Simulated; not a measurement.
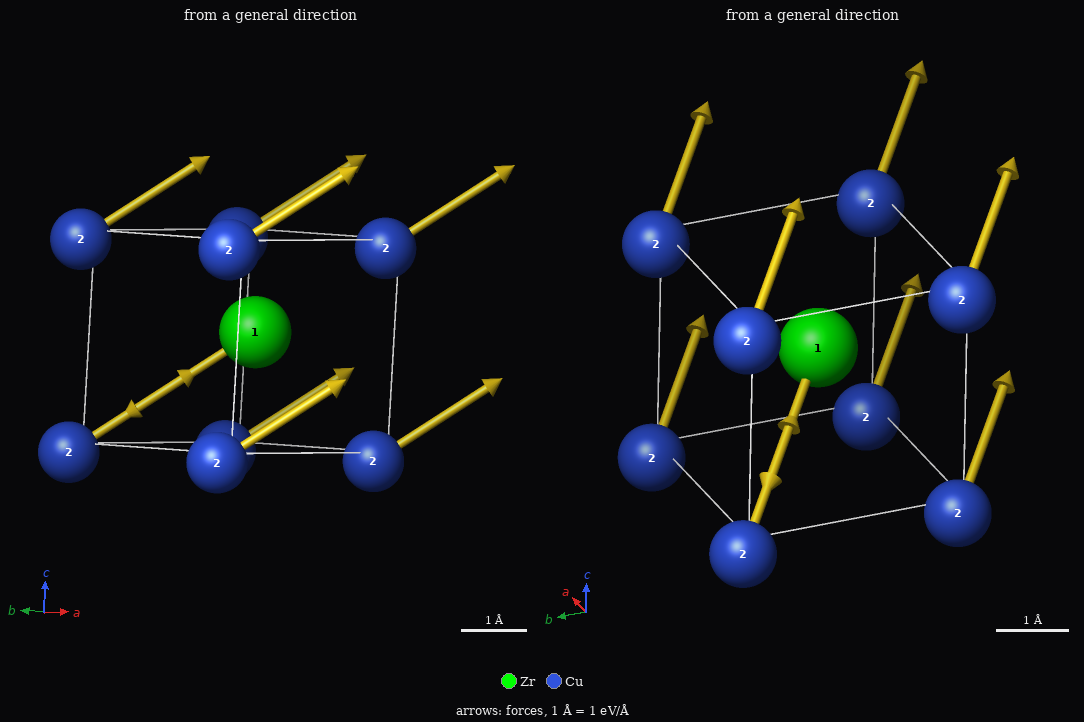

Figure: spheres-only view from two general directions. The parallelepiped is the simulation cell. The arrows are the computed forces on the atoms.

System: ZrCu. Electronic-structure method: DFT PBE, scalar-relativistic, plane waves, PAW. Parameters: a cutoff energy of 420 eV, a 12×12×12 mesh of k-points, Gaussian smearing of 0.1 eV, no spin polarisation.

Q: Is this an equilibrium geometry?

A: No. The atoms still feel forces of up to about 1.9 eV/Å, far above a usual threshold of 0.01 to 0.03 eV/Å.

Q: Identify the atom with the maximum force.

A: Zr1 and Cu2, about 1.9 eV/Å.

Provenance: a structure listed in the Materials Project. The cell was then strained or its atoms displaced on purpose. The program was used for an electronic-structure calculation on it.

Cost: the PBE single point behind this (2 atoms in its input) needed 12 s of wall time on one thread (processor not recorded). The program was a development build.
